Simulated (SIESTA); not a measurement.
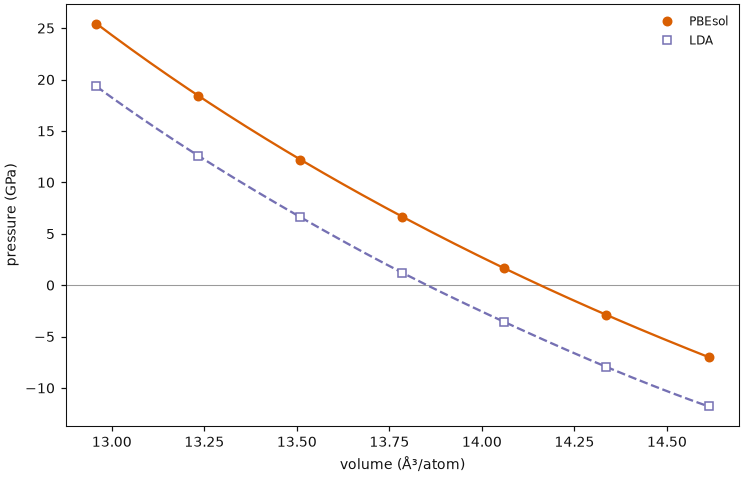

The plot gives the computed pressure against volume, with one curve for each functional, for WO₃ (space group Pm-3m).

Computed with SIESTA 5.4.2: DFT in numerical atomic orbitals with pseudopotentials, no spin polarisation; energies at scaled volumes of the given cell, shape and fractions fixed, counted from the fit's minimum, third-order Birch-Murnaghan fit. All runs: no spin polarisation.

```csv
setting,value
k mesh,7×7×7
occupations,Fermi–Dirac
smearing width,0.05 eV
potentials,"PseudoDojo 0.4 standard, converted to PSML, two zetas on semicore shells"
```

Question: Order the curves by fitted equilibrium volume, smallest first.

Answer: LDA 13.853, PBEsol 14.156 Å³/atom.

Question: Order the curves by fitted bulk modulus, smallest first.

Answer: PBEsol 236.2, LDA 249.4 GPa.

Question: For PBEsol: how does the pressure vary with volume?

Answer: It falls from 25.45 GPa at volume 12.96 Å³/atom to −6.99 GPa at 14.61 Å³/atom, and changes sign near 14.16 Å³/atom.

Keep in mind: mulliken charges of long orbitals; short basis over semicore shells.

Timing: 16 timed runs behind this (inputs of 4 atoms) took 34 s to 5.5 min of wall time each (median 42 s), on one thread of Arm Neoverse V2 or Intel Xeon 6975P-C (Granite Rapids). Of these: LDA single point (7 runs), 34 to 42 s each; PBEsol equation of state, 5.5 min. This isn't a like-for-like benchmark. The hosts were shared with other jobs, which can slow a run.
